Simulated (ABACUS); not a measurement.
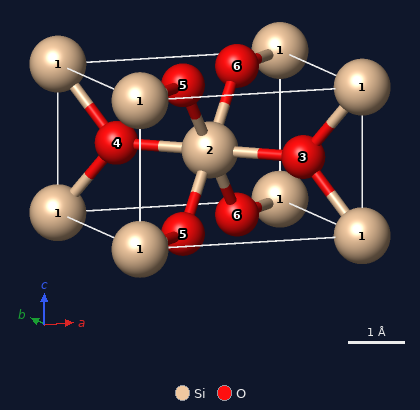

**Figure 1.** The structure as given in the input (ball-and-stick view of the cell of the calculation, seen slightly off an axis; atoms are numbered from 1 in the order of the input). An atom can appear more than once, as a periodic image. Near neighbours in the periodic cell (some may lie outside the picture): Si has 6 O at 1.78 to 1.84 Å; O has 3 Si at 1.78 to 1.84 Å.

## SiO2: band-structure run

The run: band-structure run of SiO2 (6 atoms in the cell). Method and program: Kohn-Sham DFT of a periodic cell, r2SCAN, SG15 ONCV 1.2 PBE, no spin polarisation (ABACUS 3.10.1).

The structure derives from a Materials Project entry. It belongs to a series of runs on one base structure; here: bands on the converged density.

**Input file**
```
INPUT_PARAMETERS
suffix              SiO2
calculation         nscf
basis_type          pw
pseudo_dir          ./
symmetry            -1
dft_functional      MGGA_X_R2SCAN+MGGA_C_R2SCAN
ecutwfc             97.0
pseudo_rcut         7
nspin               1
nbands              26
ks_solver           dav
smearing_method     fd
smearing_sigma      0.00367493
scf_thr             1e-08
scf_nmax            100
mixing_type         broyden
mixing_beta         0.7
mixing_tau          1
init_chg            file
pw_diag_thr         1e-07
out_band            1
kpar                4
```

**File STRU**
```
ATOMIC_SPECIES
Si 28.0850 Si_ONCV_PBE-1.2.upf
O 15.9990 O_ONCV_PBE-1.2.upf

LATTICE_CONSTANT
1.8897261246

LATTICE_VECTORS
4.2331690000 0.0000000000 0.0000000000
0.0000000000 4.2331690000 0.0000000000
0.0000000000 0.0000000000 2.6934950000

ATOMIC_POSITIONS
Direct

Si
0.0
2
0.0000000000 0.0000000000 0.0000000000 1 1 1
0.5000000000 0.5000000000 0.5000000000 1 1 1

O
0.0
4
0.8068390000 0.1931610000 0.5000000000 1 1 1
0.1931610000 0.8068390000 0.5000000000 1 1 1
0.3068390000 0.3068390000 0.0000000000 1 1 1
0.6931610000 0.6931610000 0.0000000000 1 1 1
```

**File KPT**
```
K_POINTS
12
Line
0.00000000 0.00000000 0.00000000 6 // G
0.00000000 0.50000000 0.00000000 6 // X
0.50000000 0.50000000 0.00000000 6 // M
0.00000000 0.00000000 0.00000000 6 // G
0.00000000 0.00000000 0.50000000 6 // Z
0.00000000 0.50000000 0.50000000 6 // R
0.50000000 0.50000000 0.50000000 6 // A
0.00000000 0.00000000 0.50000000 1 // Z
0.00000000 0.50000000 0.00000000 6 // X
0.00000000 0.50000000 0.50000000 1 // R
0.50000000 0.50000000 0.00000000 6 // M
0.50000000 0.50000000 0.50000000 1 // A
```

Hardware: 4 threads of AMD EPYC (Zen 3), 200 GiB of memory available, shared host.

Launched with:
```bash
OMP_NUM_THREADS=1 mpirun -np 4 abacus > log
```

**The program's output**
```
ABACUS v3.10.1

               Atomic-orbital Based Ab-initio Computation at UStc

 ------------------------------------------------------------------------------------

 READING GENERAL INFORMATION
                           global_out_dir = OUT.SiO2/
                           global_in_card = INPUT
                               pseudo_dir = ./
                              orbital_dir =
                                    DSIZE = 4
                                    GSIZE = 1

 READING UNITCELL INFORMATION
                                    ntype = 2
                  lattice constant (Bohr) = 1.88973
              lattice constant (Angstrom) = 1

 READING ATOM TYPE 1
                               atom label = Si
                      L=0, number of zeta = 1
                      L=1, number of zeta = 1
                      L=2, number of zeta = 1
             number of atom for this type = 2

 READING ATOM TYPE 2
                               atom label = O
                      L=0, number of zeta = 1
                      L=1, number of zeta = 1
                      L=2, number of zeta = 1
             number of atom for this type = 4

                        TOTAL ATOM NUMBER = 6
DIRECT COORDINATES
    atom                   x                   y                   z     mag                  vx                  vy                  vz
taud_Si1            0.0000000000        0.0000000000        0.0000000000  0.0000        0.0000000000        0.0000000000        0.0000000000
taud_Si2            0.5000000000        0.5000000000        0.5000000000  0.0000        0.0000000000        0.0000000000        0.0000000000
taud_O1            0.8068390000        0.1931610000        0.5000000000  0.0000        0.0000000000        0.0000000000        0.0000000000
taud_O2            0.1931610000        0.8068390000        0.5000000000  0.0000        0.0000000000        0.0000000000        0.0000000000
taud_O3            0.3068390000        0.3068390000        0.0000000000  0.0000        0.0000000000        0.0000000000        0.0000000000
taud_O4            0.6931610000        0.6931610000        0.0000000000  0.0000        0.0000000000        0.0000000000        0.0000000000

                          Volume (Bohr^3) = 325.72
                             Volume (A^3) = 48.2666

 Lattice vectors: (Cartesian coordinate: in unit of a_0)
             +4.23317                  +0                  +0
                   +0            +4.23317                  +0
                   +0                  +0            +2.69349
 Reciprocal vectors: (Cartesian coordinate: in unit of 2 pi/a_0)
             +0.23623                  -0                  +0
                   -0            +0.23623                  -0
                   +0                  -0           +0.371265
 The esolver type has been set to : ksdft_pw

                PAO radial cut off (Bohr) = 7

 Read in pseudopotential file is Si_ONCV_PBE-1.2.upf
                     pseudopotential type = NC
          exchange-correlation functional = PBE
                 nonlocal core correction = 0
                        valence electrons = 4
                                     lmax = 1
                           number of zeta = 0
                     number of projectors = 4
                           L of projector = 0
                           L of projector = 0
                           L of projector = 1
                           L of projector = 1
 XC functional updated to : MGGA_X_R2SCAN+MGGA_C_R2SCAN
          exchange-correlation functional = MGGA_X_R2SCAN+MGGA_C_R2SCAN
                PAO radial cut off (Bohr) = 7

 Read in pseudopotential file is O_ONCV_PBE-1.2.upf
                     pseudopotential type = NC
          exchange-correlation functional = PBE
                 nonlocal core correction = 0
                        valence electrons = 6
                                     lmax = 1
                           number of zeta = 0
                     number of projectors = 4
                           L of projector = 0
                           L of projector = 0
                           L of projector = 1
                           L of projector = 1
 XC functional updated to : MGGA_X_R2SCAN+MGGA_C_R2SCAN
          exchange-correlation functional = MGGA_X_R2SCAN+MGGA_C_R2SCAN
     initial pseudo atomic orbital number = 0

 SETUP THE ELECTRONS NUMBER
            electron number of element Si = 4
      total electron number of element Si = 8
             electron number of element O = 6
       total electron number of element O = 24
            AUTOSET number of electrons:  = 32
                           occupied bands = 16
                                   NBANDS = 26
                                   NLOCAL = 54

 SETUP THE PLANE WAVE BASIS
 energy cutoff for charge/potential (unit:Ry) = 388
            fft grid for charge/potential = [ 54, 54, 32 ]
                        fft grid division = [ 1, 1, 1 ]
        big fft grid for charge/potential = [ 54, 54, 32 ]
                                     nbxx = 93312
                                     nrxx = 93312

 SETUP PLANE WAVES FOR CHARGE/POTENTIAL
                    number of plane waves = 42015
                         number of sticks = 1977

 PARALLEL PW FOR CHARGE/POTENTIAL
     PROC   COLUMNS(POT)             PW
        1           1977          42015
 --------------- sum -------------------
        1           1977          42015
                            number of |g| = 2499
                                  max |g| = 35.0872
                                  min |g| = 0

----------- Double Check Mixing Parameters Begin ------------
mixing_type: broyden
mixing_beta: 0.7
mixing_gg0: 1
mixing_gg0_min: 0.1
mixing_ndim: 8
----------- Double Check Mixing Parameters End ------------

 SETUP K-POINTS
                                    nspin = 1
                                   nkstot = 57
K-POINTS DIRECT COORDINATES
 KPOINTS    DIRECT_X    DIRECT_Y    DIRECT_Z  WEIGHT
       1  0.00000000  0.00000000  0.00000000  1.0000
       2  0.00000000  0.08333333  0.00000000  1.0000
       3  0.00000000  0.16666667  0.00000000  1.0000
       4  0.00000000  0.25000000  0.00000000  1.0000
       5  0.00000000  0.33333333  0.00000000  1.0000
       6  0.00000000  0.41666667  0.00000000  1.0000
       7  0.00000000  0.50000000  0.00000000  1.0000
       8  0.08333333  0.50000000  0.00000000  1.0000
       9  0.16666667  0.50000000  0.00000000  1.0000
      10  0.25000000  0.50000000  0.00000000  1.0000
      11  0.33333333  0.50000000  0.00000000  1.0000
      12  0.41666667  0.50000000  0.00000000  1.0000
      13  0.50000000  0.50000000  0.00000000  1.0000
      14  0.41666667  0.41666667  0.00000000  1.0000
      15  0.33333333  0.33333333  0.00000000  1.0000
      16  0.25000000  0.25000000  0.00000000  1.0000
      17  0.16666667  0.16666667  0.00000000  1.0000
      18  0.08333333  0.08333333  0.00000000  1.0000
      19  0.00000000  0.00000000  0.00000000  1.0000
      20  0.00000000  0.00000000  0.08333333  1.0000
      21  0.00000000  0.00000000  0.16666667  1.0000
      22  0.00000000  0.00000000  0.25000000  1.0000
      23  0.00000000  0.00000000  0.33333333  1.0000
      24  0.00000000  0.00000000  0.41666667  1.0000
      25  0.00000000  0.00000000  0.50000000  1.0000
      26  0.00000000  0.08333333  0.50000000  1.0000
      27  0.00000000  0.16666667  0.50000000  1.0000
      28  0.00000000  0.25000000  0.50000000  1.0000
      29  0.00000000  0.33333333  0.50000000  1.0000
      30  0.00000000  0.41666667  0.50000000  1.0000
[... 27 further k points ...]

           k-point number in this process = 15
       minimum distributed K point number = 14

[... K-POINTS CARTESIAN COORDINATES: 15 rows ...]

[... K-POINTS DIRECT COORDINATES: 15 rows ...]

 SETUP PLANE WAVES FOR WAVE FUNCTIONS
     energy cutoff for wavefunc (unit:Ry) = 97
              fft grid for wave functions = [ 54, 54, 32 ]
                    number of plane waves = 6233
                         number of sticks = 553

 PARALLEL PW FOR WAVE FUNCTIONS
     PROC   COLUMNS(POT)             PW
        1            553           6233
 --------------- sum -------------------
        1            553           6233

 SETUP NONLOCAL PSEUDOPOTENTIALS IN PLANE WAVE BASIS
 Si non-local projectors:
 projector 1 L=0
 projector 2 L=0
 projector 3 L=1
 projector 4 L=1
 O non-local projectors:
 projector 1 L=0
 projector 2 L=0
 projector 3 L=1
 projector 4 L=1
      TOTAL NUMBER OF NONLOCAL PROJECTORS = 48

 Init Non-Local PseudoPotential table :
 Init Non-Local-Pseudopotential done.

                                     npwx = 5260

 -------------------------------------------
 NONSELF-CONSISTENT
 -------------------------------------------
                                 init_chg = file
 try to read charge from file
 Read in the charge density: OUT.SiO2//SiO2-CHARGE-DENSITY.restart
 try to read kinetic energy density from file
 Read in the kinetic energy density: OUT.SiO2//SiO2-TAU-DENSITY.restart

 PW ALGORITHM --------------- ION=   1  ELEC=   1--------------------------------

 k(1/57) Iter steps (avg)=21 threshold=1e-07
 k(2/57) Iter steps (avg)=21 threshold=1e-07
 k(3/57) Iter steps (avg)=22 threshold=1e-07
 k(4/57) Iter steps (avg)=21 threshold=1e-07
 k(5/57) Iter steps (avg)=20 threshold=1e-07
 k(6/57) Iter steps (avg)=29 threshold=1e-07
 k(7/57) Iter steps (avg)=23 threshold=1e-07
 k(8/57) Iter steps (avg)=21 threshold=1e-07
 k(9/57) Iter steps (avg)=27 threshold=1e-07
 k(10/57) Iter steps (avg)=19 threshold=1e-07
 k(11/57) Iter steps (avg)=23 threshold=1e-07

 k(12/57) Iter steps (avg)=30 threshold=1e-07
 k(13/57) Iter steps (avg)=30 threshold=1e-07
 k(14/57) Iter steps (avg)=29 threshold=1e-07
 k(15/57) Iter steps (avg)=22 threshold=1e-07
[... levels at 15 k points of this process ...]

 Density error is 0.00000000000
                          Error Threshold = 1.00000000000e-07
----------------------------------------------------------
     Energy           Rydberg                 eV
----------------------------------------------------------
 E_KohnSham     -144.1456033656      -1961.2015474202
 E_KS(sigma->0) -144.1456033656      -1961.2015474202
 E_Harris       -144.1456033656      -1961.2015474202
 E_band         2.1498649998         29.2504139285
 E_one_elec     -16.0983526198       -219.0293240430
 E_Hartree      32.3145170346        439.6615597882
 E_xc           -34.1145952776       -464.1528807396
 E_Ewald        -126.2471725027      -1717.6809024259
 E_entropy(-TS) -0.0000000000        -0.0000000000
 E_descf        0.0000000000         0.0000000000
 E_exx          0.0000000000         0.0000000000
 E_Fermi        0.8367667432         11.3847956047
----------------------------------------------------------

 charge density convergence is achieved
 final etot is -1961.2015474 eV
 EFERMI = 11.384795605 eV

 STATE ENERGY(eV) AND OCCUPATIONS    NSPIN == 1
 1/15 kpoint (Cartesian) = 0.0000 0.0000 0.0000 (5247 pws)
       1       -13.7395      0.0350877
       2       -10.3396      0.0350877
       3       -10.3396      0.0350877
       4       -10.1481      0.0350877
       5       -1.25777      0.0350877
       6        3.30226      0.0350877
       7        3.30226      0.0350877
       8        3.58917      0.0350877
       9        4.29304      0.0350877
      10        4.55173      0.0350877
      11        6.50142      0.0350877
      12        6.50142      0.0350877
      13        7.08032      0.0350877
      14        8.74041      0.0350877
      15        8.74041      0.0350877
      16        9.59792      0.0350877
      17        15.3111    2.76703e-36
      18        17.1468    3.13750e-52
      19        18.8158    1.00015e-66
      20        18.8158    1.00015e-66
      21        21.6157        0.00000
      22        22.1955        0.00000
      23        24.6339        0.00000
      24        24.6339        0.00000
      25        26.2604        0.00000
      26        26.3628        0.00000

 2/15 kpoint (Cartesian) = 0.0000 0.019686 0.0000 (5233 pws)
       1       -13.7045      0.0350877
       2       -10.5793      0.0350877
       3       -10.3228      0.0350877
       4       -9.98161      0.0350877
       5       -1.20299      0.0350877
       6        3.05167      0.0350877
       7        3.29279      0.0350877
       8        3.73878      0.0350877
       9        4.32020      0.0350877
      10        4.76185      0.0350877
      11        6.42909      0.0350877
      12        6.51680      0.0350877
      13        7.09939      0.0350877
      14        8.57949      0.0350877
      15        8.72741      0.0350877
      16        9.54475      0.0350877
      17        15.4411    2.05360e-37
      18        17.2044    9.93095e-53
      19        18.8202    9.15512e-67
      20        18.8341    6.93319e-67
      21        21.7603        0.00000
      22        22.2528        0.00000
      23        24.4143        0.00000
      24        24.4499        0.00000
      25        26.2196        0.00000
      26        26.3860        0.00000

 3/15 kpoint (Cartesian) = 0.0000 0.039372 0.0000 (5235 pws)
       1       -13.6001      0.0350877
       2       -10.9466      0.0350877
       3       -10.2737      0.0350877
       4       -9.82601      0.0350877
       5       -1.04376      0.0350877
       6        2.54430      0.0350877
       7        3.37313      0.0350877
       8        4.07070      0.0350877
       9        4.40086      0.0350877
      10        5.14245      0.0350877
      11        6.24703      0.0350877
      12        6.56171      0.0350877
      13        7.12658      0.0350877
      14        8.14450      0.0350877
      15        8.69009      0.0350877
      16        9.38823      0.0350877
      17        15.7914    1.86108e-40
      18        17.3687    3.71449e-54
      19        18.8691    3.44704e-67
      20        18.8848    2.51719e-67
      21        22.0899        0.00000
      22        22.4230        0.00000
      23        23.8707        0.00000
      24        24.0652        0.00000
      25        26.0723        0.00000
      26        26.4194        0.00000

 4/15 kpoint (Cartesian) = 0.0000 0.059057 0.0000 (5243 pws)
       1       -13.4286      0.0350877
       2       -11.3517      0.0350877
       3       -10.1965      0.0350877
       4       -9.74856      0.0350877
       5      -0.792914      0.0350877
       6        1.97772      0.0350877
       7        3.60637      0.0350877
       8        4.49570      0.0350877
       9        4.53248      0.0350877
      10        5.47707      0.0350877
      11        6.00452      0.0350877
      12        6.63250      0.0350877
      13        7.12679      0.0350877
      14        7.53562      0.0350877
      15        8.63431      0.0350877
      16        9.15049      0.0350877
      17        16.2778    1.10886e-44
      18        17.6086    3.06259e-56
      19        18.9592    5.68999e-68
      20        19.0107    2.02873e-68
      21        22.2501        0.00000
      22        22.7013        0.00000
      23        23.1786        0.00000
      24        23.9068        0.00000
      25        25.8613        0.00000
      26        26.2079        0.00000

 5/15 kpoint (Cartesian) = 0.0000 0.078743 0.0000 (5239 pws)
       1       -13.1938      0.0350877
       2       -11.7686      0.0350877
       3       -10.0982      0.0350877
       4       -9.74305      0.0350877
       5      -0.465226      0.0350877
       6        1.41247      0.0350877
       7        3.99364      0.0350877
       8        4.71076      0.0350877
       9        4.96398      0.0350877
      10        5.66042      0.0350877
      11        5.73258      0.0350877
      12        6.72311      0.0350877
      13        6.85948      0.0350877
      14        7.09006      0.0350877
      15        8.57264      0.0350877
      16        8.88377      0.0350877
      17        16.8185    2.22983e-49
      18        17.8451    2.69915e-58
      19        19.0636    7.04153e-69
      20        19.2325    2.40165e-70
      21        21.9506        0.00000
      22        22.4684        0.00000
      23        23.0807        0.00000
      24        24.2962        0.00000
      25        25.4484        0.00000
      26        25.6612        0.00000

 6/15 kpoint (Cartesian) = 0.0000 0.098429 0.0000 (5229 pws)
       1       -12.9012      0.0350877
       2       -12.1767      0.0350877
       3       -9.98889      0.0350877
       4       -9.79380      0.0350877
       5     -0.0727902      0.0350877
       6       0.873916      0.0350877
       7        4.50916      0.0350877
       8        4.92946      0.0350877
       9        5.42513      0.0350877
      10        5.45235      0.0350877
      11        5.56037      0.0350877
      12        6.25547      0.0350877
      13        6.82515      0.0350877
      14        7.02053      0.0350877
      15        8.52939      0.0350877
      16        8.66247      0.0350877
      17        17.3370    6.99893e-54
      18        17.9270    5.25372e-59
      19        19.2377    2.16476e-70
      20        19.4314    4.50439e-72
      21        21.5705        0.00000
      22        21.8591        0.00000
      23        23.5534        0.00000
      24        24.7459        0.00000
      25        24.9134        0.00000
      26        25.5567        0.00000

[... levels at 9 further k points ...]

 --------------------------------------------
 !FINAL_ETOT_IS -1961.201547420240 eV
 --------------------------------------------

 Output bands in file: OUT.SiO2/BANDS_1.dat
```

**Standard output**
```
ABACUS v3.10.14,Local thread limit: 256

               Atomic-orbital Based Ab-initio Computation at UStc

 dft_functional readin is: MGGA_X_R2SCAN+MGGA_C_R2SCAN
 dft_functional in pseudopot file is: PBE
 Please make sure this is what you need
 dft_functional readin is: MGGA_X_R2SCAN+MGGA_C_R2SCAN
 dft_functional in pseudopot file is: PBE
 Please make sure this is what you need
 UNIFORM GRID DIM        : 54 * 54 * 32
 UNIFORM GRID DIM(BIG)   : 54 * 54 * 32
func,idMGGA_X_R2SCAN 497
func,idMGGA_C_R2SCAN 498
 ---------------------------------------------------------
 ---------------------------------------------------------
 SPIN    KPOINTS         PROCESSORS  THREADS
 1       57              4           4
 ---------------------------------------------------------
 Use plane wave basis
 ---------------------------------------------------------
 ELEMENT NATOM       XC
 Si      2
 O       4
 ---------------------------------------------------------
 Initial plane wave basis and FFT box
 ---------------------------------------------------------
 -------------------------------------------
 NONSELF-CONSISTENT :
 -------------------------------------------
 START CHARGE      : file
 ITER       ETOT/eV          EDIFF/eV         DRHO         DKIN     TIME/s
 DA1     -1.96120155e+03   0.00000000e+00   0.0000e+00   0.0000e+00  66.99
```

**Key numbers**

```json
{"quantity": "outcome", "value": "converged"}
{"quantity": "space group (tolerance 0.01 Å)", "value": "P4₂/mnm (136)"}
{"quantity": "electrons treated", "value": "32"}
{"quantity": "gap on the band path", "value": "5.71 eV"}
{"quantity": "wall time", "value": "69 s (CPU time 4.5 min)"}
{"quantity": "peak memory", "value": "0.48 GiB"}
```
